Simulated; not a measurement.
Geometry relaxation, with input and output: C (part 2 of 2)

Continued. System: C (12 atoms in the cell). Method: DFT r2SCAN, scalar-relativistic, plane waves, PAW, no spin polarisation; cutoff 500 eV, 18×18×2 k-mesh, Gaussian smearing of 0.1 eV. The structure derives from a Materials Project entry. It belongs to a series of runs on one base structure; here: structure listed in a database for this formula (P6_3mc, No. 186).

Geometry of the input (Å; fractional positions):
```
2.4562  0.0000  0.0000
-1.2281  2.1272  0.0000
0.0000  0.0000  29.4919
C  0.6667  0.3333  0.9984
C  0.6667  0.3333  0.4984
C  0.6667  0.3333  0.7328
C  0.6667  0.3333  0.2328
C  0.0000  0.0000  0.6158
C  0.3333  0.6667  0.2328
C  0.0000  0.0000  0.1158
C  0.6667  0.3333  0.6158
C  0.3333  0.6667  0.7328
C  0.3333  0.6667  0.1158
C  0.3333  0.6667  0.4984
C  0.3333  0.6667  0.9984
```

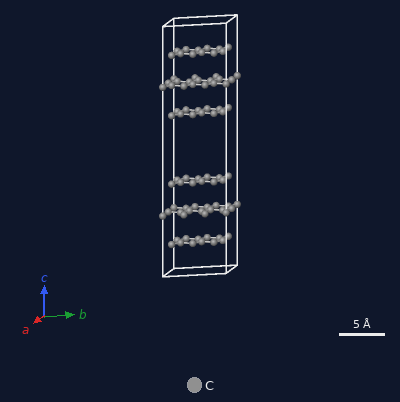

The input geometry (ball-and-stick view of the 2 × 3 repeat of the cell, with the vacuum cut short, seen slightly off an axis).

**Log, continued**
```
SCF iter   1: F=—  HF=-3019.930354 eV  |F-HF|=—  |Δ(HF+E_count)|=         —  Δρ=5.48e-3  dr2=3.81e-2  dr2_τ=4.46e-2  ethr=8.04e-5  ⟨swp⟩=1.7  Hψ=10994  notcnv=0  defer=1
preconditioner: auto → LDOS  [metal: Δε(μ)=0.008 eV  Ē_g=16.288 eV  σ=0.100 eV  W_gap=0.05  n_scr=20 (ndim 8)  ℏωp=20.7 eV  f_vac=0.302  D(μ)=0.55/eV (n_scr^D=6)  β→1.0]
SCF iter   2: F=—  HF=-3019.959668 eV  |F-HF|=—  |Δ(HF+E_count)|=   2.93e-2  Δρ=2.68e-3  dr2=4.59e-2  dr2_τ=5.42e-4  ethr=7.93e-5  ⟨swp⟩=2.8  Hψ=5518  notcnv=0  defer=9
SCF iter   3: F=—  HF=-3019.947307 eV  |F-HF|=—  |Δ(HF+E_count)|=   1.24e-2  Δρ=5.86e-4  dr2=4.18e-4  dr2_τ=1.35e-5  ethr=7.93e-5  ⟨swp⟩=2.1  Hψ=4219  notcnv=0  defer=14
SCF iter   4: F=—  HF=-3019.947336 eV  |F-HF|=—  |Δ(HF+E_count)|=   2.95e-5  Δρ=1.28e-4  dr2=2.40e-5  dr2_τ=2.19e-6  ethr=8.72e-7  ⟨swp⟩=2.3  Hψ=4246  notcnv=0  defer=14
SCF iter   5: F=—  HF=-3019.947332 eV  |F-HF|=—  |Δ(HF+E_count)|=   4.00e-6  Δρ=4.24e-5  dr2=1.48e-6  dr2_τ=2.52e-7  ethr=4.99e-8  ⟨swp⟩=2.0  Hψ=4333  notcnv=0  defer=14
SCF iter   6: F=—  HF=-3019.947444 eV  |F-HF|=—  |Δ(HF+E_count)|=   1.12e-4  Δρ=9.54e-6  dr2=9.59e-8  dr2_τ=1.53e-8  ethr=3.08e-9  ⟨swp⟩=2.0  Hψ=4299  notcnv=0  defer=18
SCF iter   7: F=—  HF=-3019.947444 eV  |F-HF|=—  |Δ(HF+E_count)|=   7.00e-8  Δρ=2.46e-6  dr2=1.01e-8  dr2_τ=1.50e-9  ethr=2.00e-10  ⟨swp⟩=2.0  Hψ=4266  notcnv=0  defer=18
SCF iter   8: F=—  HF=-3019.947444 eV  |F-HF|=—  |Δ(HF+E_count)|=   1.83e-9  Δρ=5.30e-7  dr2=2.71e-10  dr2_τ=2.44e-11  ethr=2.11e-11  ⟨swp⟩=2.1  Hψ=3822  notcnv=0  defer=18
SCF iter   9: F=-3019.947444 eV  HF=-3019.947444 eV  |F-HF|=6.82e-12  |Δ(HF+E_count)|=  2.32e-11  Δρ=1.14e-7  dr2=1.50e-11  dr2_τ=3.29e-12  ethr=1.00e-12  ⟨swp⟩=12.9  Hψ=13495  notcnv=0
SCF 4 converged in 9 iterations: F = -3019.947444 eV  dr2 = 1.50e-11
relax step   4: F+E_penalty+E_count = -3019.94744389 eV  Δ(F+E_penalty+E_count) = -4.503e-5 eV  max|allowed force component| = 3.207e-3 eV/Å  Δτ_max = 0.0261 Å  P = +0.007 GPa  Ω = 154.805 Å³  energy of the carried Pulay correction = -1.782e-4 eV  (9 SCF iters, accepted)
Crystal: 12 atoms, lattice volume = 154.975 Å³
iter 1 solved again at ethr=1.94e-5 eV; its pass at ethr=3.10e-3 eV (dr2=9.30e-3 eV) is discarded
SCF iter   1: F=—  HF=-3019.942792 eV  |F-HF|=—  |Δ(HF+E_count)|=         —  Δρ=2.68e-3  dr2=9.19e-3  dr2_τ=1.07e-2  ethr=1.94e-5  ⟨swp⟩=2.0  Hψ=10920  notcnv=0
preconditioner: auto → LDOS  [metal: Δε(μ)=0.008 eV  Ē_g=16.278 eV  σ=0.100 eV  W_gap=0.04  n_scr=20 (ndim 8)  ℏωp=20.7 eV  f_vac=0.299  D(μ)=0.56/eV (n_scr^D=6)  β→1.0]
SCF iter   2: F=—  HF=-3019.950228 eV  |F-HF|=—  |Δ(HF+E_count)|=   7.44e-3  Δρ=1.30e-3  dr2=1.07e-2  dr2_τ=1.29e-4  ethr=1.91e-5  ⟨swp⟩=2.3  Hψ=4935  notcnv=0
SCF iter   3: F=—  HF=-3019.947397 eV  |F-HF|=—  |Δ(HF+E_count)|=   2.83e-3  Δρ=2.80e-4  dr2=9.04e-5  dr2_τ=3.01e-6  ethr=1.91e-5  ⟨swp⟩=2.0  Hψ=3971  notcnv=0
SCF iter   4: F=—  HF=-3019.947406 eV  |F-HF|=—  |Δ(HF+E_count)|=   8.83e-6  Δρ=5.98e-5  dr2=4.86e-6  dr2_τ=4.56e-7  ethr=1.88e-7  ⟨swp⟩=2.2  Hψ=4200  notcnv=0
SCF iter   5: F=—  HF=-3019.947405 eV  |F-HF|=—  |Δ(HF+E_count)|=   9.00e-7  Δρ=2.02e-5  dr2=3.44e-7  dr2_τ=6.49e-8  ethr=1.01e-8  ⟨swp⟩=2.0  Hψ=4400  notcnv=0
SCF iter   6: F=—  HF=-3019.947518 eV  |F-HF|=—  |Δ(HF+E_count)|=   1.13e-4  Δρ=4.16e-6  dr2=2.77e-8  dr2_τ=2.46e-9  ethr=7.17e-10  ⟨swp⟩=2.0  Hψ=4368  notcnv=0
SCF iter   7: F=—  HF=-3019.947518 eV  |F-HF|=—  |Δ(HF+E_count)|=   4.17e-8  Δρ=8.80e-7  dr2=6.07e-10  dr2_τ=1.40e-10  ethr=5.77e-11  ⟨swp⟩=2.6  Hψ=4274  notcnv=0
SCF iter   8: F=-3019.947518 eV  HF=-3019.947518 eV  |F-HF|=5.46e-12  |Δ(HF+E_count)|=  2.57e-10  Δρ=2.03e-7  dr2=4.81e-11  dr2_τ=3.31e-12  ethr=1.00e-12  ⟨swp⟩=10.5  Hψ=13296  notcnv=0
SCF 5 converged in 8 iterations: F = -3019.947518 eV  dr2 = 4.81e-11
  greatest PAW one-centre occupation: 0.687 electrons in one spin orbital (limit 2), on the C atom at site 7 (counted from 0), in its partial waves of l = 0
relax step   5: F+E_penalty+E_count = -3019.94751757 eV  Δ(F+E_penalty+E_count) = -7.368e-5 eV  max|allowed force component| = 2.553e-4 eV/Å  Δτ_max = 0.0128 Å  P = +0.001 GPa  Ω = 154.975 Å³  energy of the carried Pulay correction = -2.204e-4 eV  (8 SCF iters, accepted)
Basis set: ecut = 500 eV, 4003 PW (Γ), exchange–correlation on 72×72×900 points (64 copies of the dense FFT grid, shifted against one another)
Initial wavefunctions: pseudopotential atomic-orbital guess (no wavefunctions were taken with the density)
iter 1 solved again at ethr=2.59e-7 eV; its pass at ethr=3.10e-3 eV (dr2=1.25e-4 eV) is discarded
SCF iter   1: F=—  HF=-3019.947689 eV  |F-HF|=—  |Δ(HF+E_count)|=         —  Δρ=6.19e-6  dr2=5.05e-9  dr2_τ=1.06e-8  ethr=2.59e-7  ⟨swp⟩=4.6  Hψ=25555  notcnv=0  defer=8
eigensolver tolerance schedule: the retry pair's looser diagonalisation over-reported the residual by 24642.69 of it (diagonalisation noise at an unbounded share of the residual, at the tolerance the schedule requests for it); recorded, not acted on — ethr = c·dr2/N_el stays at c = 1.0e-1
preconditioner: auto → LDOS  [metal: Δε(μ)=0.008 eV  Ē_g=16.284 eV  σ=0.100 eV  W_gap=0.04  n_scr=20 (ndim 8)  ℏωp=20.7 eV  f_vac=0.302  D(μ)=0.56/eV (n_scr^D=6)  β→1.0]
SCF iter   2: F=—  HF=-3019.947640 eV  |F-HF|=—  |Δ(HF+E_count)|=   4.87e-5  Δρ=6.04e-7  dr2=5.48e-10  dr2_τ=5.48e-11  ethr=1.05e-11  ⟨swp⟩=3.8  Hψ=6637  notcnv=0  defer=3
SCF iter   3: F=-3019.947640 eV  HF=-3019.947640 eV  |F-HF|=1.06e-10  |Δ(HF+E_count)|=  1.32e-10  Δρ=2.65e-7  dr2=9.60e-11  dr2_τ=1.22e-11  ethr=1.00e-12  ⟨swp⟩=33.1  Hψ=20357  notcnv=0
the search or the solves at the SCF's close seem to have found levels that the self-consistency loop had missed (the run counts 4). By its estimate they hold under 1e-12 electrons; where the run keeps them, the occupations were computed again with them
SCF 6 converged in 3 iterations: F = -3019.947640 eV  dr2 = 9.60e-11
relax step   6: F+E_penalty+E_count = -3019.94764004 eV  Δ(F+E_penalty+E_count) = -1.225e-4 eV  max|allowed force component| = 2.565e-4 eV/Å  Δτ_max = 0.0000 Å  P = +0.001 GPa  Ω = 154.975 Å³  stress off target by 5.31e-3 GPa  SCF on the basis re-selected at this cell (its energy is not comparable with the rows above)  (3 SCF iters)
basis re-selected at this cell: Δ(F+E_penalty+E_count) = -1.225e-4 eV, ΔP = -0.000 GPa vs the last step (what re-selecting the basis moved, of the pressure what is left beyond the Pulay correction that the steps carried, after the strain that the cell walked since its last selection, with what the two solves' SCF thresholds leave and, on support functions, any second-order correction that the steps lacked; it is no measure of the basis error at this ecutwfc). The dense FFT grid was sized anew with the basis: this SCF ran on 18×18×225 points, the steps before it on 18×18×216, so part of this shift can come from that change (see relax.cell in the input reference). This SCF's stress stands 5.31e-3 GPa from its target on what of the cell is left free (relax.cell.stress_tol is 5.00e-2 GPa) and its largest allowed force component is 2.56e-4 eV/Å (relax.f_tol is 1.00e-2 eV/Å): within both
SCF converged after 3 iterations
Free energy (F): -3019.947640 eV
Harris-Foulkes:  -3019.947640 eV  (|F-HF|=1.06e-10)
Internal energy: -3019.944862 eV  (E = F + TS)
E sigma→0 (E₀):  -3019.946251 eV
Entropy (-TS):   -0.002778 eV (-0.232 meV/atom)
Fermi energy:    3.406986 eV
--- Per-component energies (eV) ---
  E_band       = -305.655253
  E_kinetic    = 1090.420475
  E_local      = -7036.680738  (includes V_loc(G=0)·N_el)
  E_nonlocal   = 323.396733
  E_hartree    = 3069.495021
  E_xc         = -566.434480
  E_vxc        = -784.877322  (∫ρ·V_xc dr)
  E_paw        = -1210.555378  (= ΣΔE_a)
  E_vpaw       = -81.056185  (= ΣTr[D̂ρ^β])
  E_aug_tail   = 0.000063  (compensation charges beyond the density's cutoff)
  E_vtau       = 44.151363  (kinetic-family band-sum trace: ∫τ·v_τ [+ j·A + Jᵃ·Aᵃ] dr)
  E_ewald      = 1310.710726
  E_core_change = -0.297285  (= ΣΔE_core)
  E_smearing   = -0.002778  (= −TS)
  E_closure    = 0.000000  (closes the sum)
  Σ components = -3019.947640   (vs F -3019.947640, Δ=0.00e0)
--- Forces (eV/Å), atoms counted from 1 ---
  atom   1  C     -0.00000000    -0.00000000     0.00026762
  atom   2  C      0.00000000     0.00000000     0.00017698
  atom   3  C      0.00000000     0.00000000    -0.00009615
  atom   4  C     -0.00000000     0.00000000    -0.00021543
  atom   5  C     -0.00000000    -0.00000000    -0.00002939
  atom   6  C      0.00000000    -0.00000000    -0.00009615
  atom   7  C      0.00000000     0.00000000    -0.00002939
  atom   8  C      0.00000000    -0.00000000    -0.00003677
  atom   9  C      0.00000000    -0.00000000    -0.00021543
  atom  10  C     -0.00000000     0.00000000    -0.00003677
  atom  11  C      0.00000000     0.00000000     0.00026762
  atom  12  C      0.00000000     0.00000000     0.00017698
  max |Σ_I F_I| component: 1.34e-4 eV/Å
--- Stress (GPa, compression-positive) ---
        0.003886       0.000000      -0.000000
        0.000000       0.003886       0.000000
       -0.000000       0.000000      -0.005312
  P = ⅓ Tr σ = 0.0008 GPa (0.008 kbar)
--- Band table (eV; the first three rows and the last of 74) ---
  k-point 0: bands = ["-17.5178", "-17.5178", "-17.4528", "-17.4528", "-17.3762", "-17.3762", "-5.2568", "-5.2566", "-4.7392", "-4.7387", "-4.1587", "-4.1583", "0.1599", "0.1599", "0.1599", "0.1599", "0.1613", "0.1613", "0.1613", "0.1613", "0.1722", "0.1722", "0.1722", "0.1722", "6.8821", "7.0763", "7.5844", "8.3286", "8.6522", "9.7877", "10.6531", "11.7985", "12.1569", "12.1569", "12.1569", "12.1569"]
  k-point 1: bands = ["-17.5178", "-17.5178", "-17.4528", "-17.4528", "-17.3762", "-17.3762", "-5.2567", "-5.2567", "-4.7390", "-4.7390", "-4.1585", "-4.1585", "0.1599", "0.1599", "0.1599", "0.1599", "0.1613", "0.1613", "0.1613", "0.1613", "0.1722", "0.1722", "0.1722", "0.1722", "6.9581", "6.9581", "7.8737", "7.8737", "9.2411", "9.2411", "11.2456", "11.2456", "12.1569", "12.1569", "12.1569", "12.1569"]
  k-point 2: bands = ["-17.4399", "-17.4399", "-17.3752", "-17.3752", "-17.2990", "-17.2990", "-5.1628", "-5.1626", "-4.6464", "-4.6459", "-4.0676", "-4.0672", "-0.1629", "-0.1628", "-0.1601", "-0.1601", "-0.1481", "-0.1481", "-0.0083", "-0.0083", "-0.0060", "-0.0060", "0.0057", "0.0057", "6.9820", "7.1770", "7.6806", "8.4259", "8.7456", "9.8808", "10.7405", "11.8751", "12.1922", "12.1980", "12.2165", "12.2223"]
  k-point 73: bands = ["-10.1613", "-10.1613", "-10.1216", "-10.1216", "-10.1204", "-10.1204", "-10.1200", "-10.1200", "-10.1102", "-10.1102", "-10.0726", "-10.0726", "-7.7741", "-7.7741", "-7.7731", "-7.7731", "-7.7647", "-7.7647", "3.0495", "3.0495", "3.4001", "3.4001", "3.4035", "3.4035", "3.4111", "3.4111", "3.4133", "3.4133", "3.7982", "3.7982", "14.2223", "14.2223", "14.3240", "14.3240", "14.6599", "14.6599"]
--- Relaxed structure (5 steps of the walk, 5 accepted, 1 SCFs on fresh bases) ---
  F+E_penalty+E_count = -3019.94764004 eV   max|allowed force component| = 2.565e-4 eV/Å   (the final SCF, on the basis selected at the relaxed cell)
  cell:  # Å, volume = 154.9745 Å³
    - [2.4558674715845714, 2.8863001460774115e-11, -4.2355767674345864e-33]
    - [-1.2279337358172817, 2.126843618705665, 8.95231940332445e-34]
    - [-5.085602778998249e-32, -1.6949940010457332e-32, 29.670158282676677]
  atoms:
    - { symbol: C, position: [0.6666666666666665, 0.3333333333333333, 0.9968722097635841] }
    - { symbol: C, position: [0.6666666666666665, 0.3333333333333333, 0.4968761647214859] }
    - { symbol: C, position: [0.6666666666666665, 0.3333333333333333, 0.7344514476180181] }
    - { symbol: C, position: [0.6666666666666665, 0.3333333333333333, 0.23445542834887037] }
    - { symbol: C, position: [-2.7838804163899403e-32, -3.295631739908542e-32, 0.6156723529082737] }
    - { symbol: C, position: [0.33333333333333326, 0.6666666666666665, 0.23445144761801812] }
    - { symbol: C, position: [1.5757507239460576e-32, 3.416350851278282e-32, 0.11567235290827367] }
    - { symbol: C, position: [0.6666666666666665, 0.3333333333333333, 0.6156723866397672] }
    - { symbol: C, position: [0.33333333333333326, 0.6666666666666665, 0.7344554283488705] }
    - { symbol: C, position: [0.33333333333333326, 0.6666666666666665, 0.11567238663976737] }
    - { symbol: C, position: [0.33333333333333326, 0.6666666666666665, 0.4968722097635842] }
    - { symbol: C, position: [0.33333333333333326, 0.6666666666666665, 0.9968761647214858] }
```

**Summary**

```tsv
quantity	value
outcome	converged
space group (tolerance 0.01 Å)	P6₃mc (186) → P6₃/mmc (194)
electrons treated	48
free energy	−3019.9476 eV
Fermi energy	3.407 eV
gap on the k-point mesh	0.008 eV
pressure	0.00 GPa
final volume	154.97 Å³
largest force (length of the vector) at the end	under 0.001 eV/Å
final cell	a = 2.456 Å, b = 2.456 Å, c = 29.670 Å, α = 90.00°, β = 90.00°, γ = 120.00°
hardware	1 thread of an x86-64 CPU, shared host
wall time	11 min (CPU time 6.6 min; the host was busy)
peak memory	0.9 GiB
```
